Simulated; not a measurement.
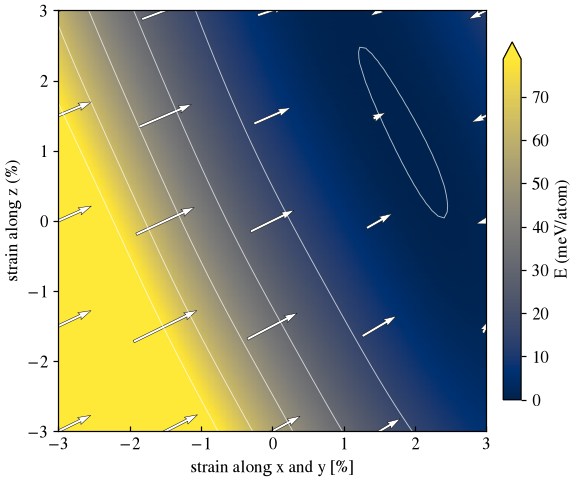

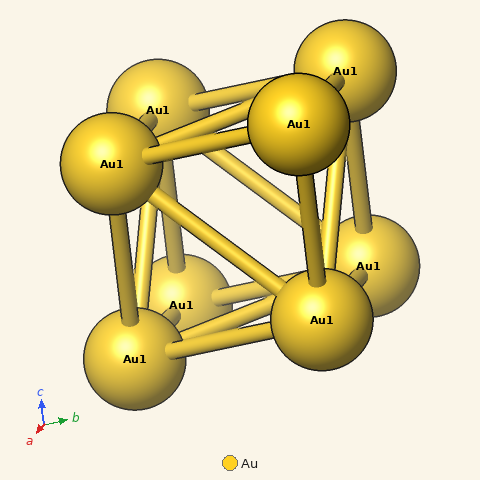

Energy landscape of Au (Fm-3m, No. 225; 1 atom in the cell). The cell is strained homogeneously, by one strain along x and y and another along z, with fractional coordinates fixed (x, y and z along the cube axes). Coordinates scanned: (1) strain along x and y; (2) strain along z. Grid: 5 × 5 points. Points are written as (first, second). Energies: meV/atom, counted from the lowest grid point. The reference cell is the one listed in the database, not relaxed at this level. Method: DFT PBE, scalar-relativistic, plane waves, PAW. Settings: cutoff 420 eV, k-mesh 20×20×20, gaussian smearing 0.15 eV, no spin polarisation.

Drawn: a smooth colour map with a few white contour lines, arrows along the force (downhill), their lengths compressed, one colour for all values above the top of the scale. Between grid points the surface is interpolated. The second picture is the structure at the lowest point

Question: Describe this landscape.

Answer: The lowest grid point is at (1.5 %, 1.5 %). It is the only kind of minimum in the scanned range. The highest grid point, (−3.0 %, −3.0 %), lies 185 meV/atom above the lowest.
